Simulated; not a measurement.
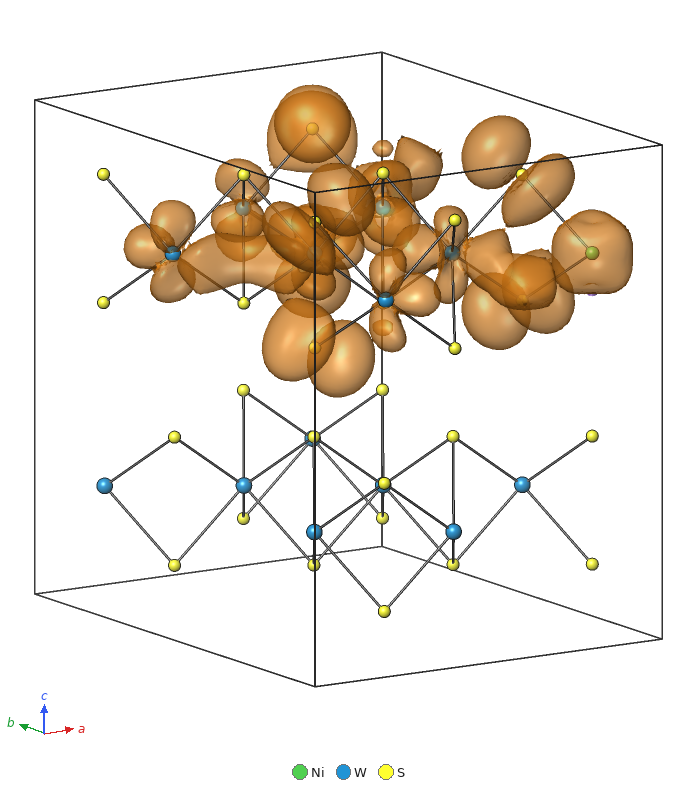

Figure. NiW13S28 (cell with a defect). Isosurfaces of the spin density (up minus down) at +0.015 (orange) and −0.015 e/Å³ (purple), seen at an oblique angle. Sticks mark near contacts.

Spin-polarised.

Theory: DFT PBE+D3(BJ), scalar-relativistic, plane waves, PAW.

```
Ni W S
1.0
     6.30824   -5.46309    0.00000
     1.57706    8.19464    0.00000
     0.00000    0.00000   12.14524
Ni W S
1 13 28
Direct
  0.95238 0.19048 0.74999
  0.66595 0.33594 0.74999
  0.38428 0.47691 0.74999
  0.09424 0.62382 0.75000
  0.80691 0.75857 0.74999
  0.51903 0.89899 0.75000
  0.24387 0.04861 0.75000
  0.19050 0.23808 0.25000
  0.90478 0.38099 0.25000
  0.61905 0.52381 0.25001
  0.33323 0.66654 0.25000
  0.04760 0.80963 0.25000
  0.76187 0.95236 0.25000
  0.47632 0.09526 0.25000
  0.95238 0.19048 0.12037
  0.66682 0.33345 0.12026
  0.38091 0.47603 0.12026
  0.09505 0.61910 0.12026
  0.80941 0.76194 0.12026
  0.52376 0.90452 0.12026
  0.23833 0.04780 0.12026
  0.19128 0.23753 0.62284
  0.90533 0.38232 0.62284
  0.61905 0.52381 0.61858
  0.32946 0.66241 0.62019
  0.04724 0.81340 0.62019
  0.76053 0.95158 0.62284
  0.48044 0.09562 0.62019
  0.95238 0.19048 0.37964
  0.66683 0.33344 0.37975
  0.38090 0.47603 0.37975
  0.09505 0.61909 0.37974
  0.80942 0.76196 0.37975
  0.52377 0.90453 0.37974
  0.23833 0.04781 0.37974
  0.19128 0.23753 0.87715
  0.90533 0.38232 0.87715
  0.61905 0.52381 0.88140
  0.32945 0.66240 0.87983
  0.04723 0.81341 0.87983
  0.76054 0.95158 0.87715
  0.48046 0.09563 0.87983
```

Where is the spin, and how is it ordered?

The largest spin moments sit on Ni: +1.3 μB in one cell of 42 atoms, with smaller moments on other sites: W (up to +0.10 μB) and S (up to +0.18 μB): with much of the spin spread outside that site. The cell of the calculation (42 atoms) carries 4.0 μB of net spin moment.

A run of the PBE+D3(BJ) relaxation behind this (42 atoms in its input) took 3.6 min of wall time on 4 threads of Arm Neoverse V1, with a peak memory of 3.5 GiB. Launch command: `dft run input.yaml --threads 4 --pin off --max-ram 6144MiB --backend cpu --events-out ev --progress --plain --runs-dir out`. The host was shared, so the time is rough. The program was a development build.
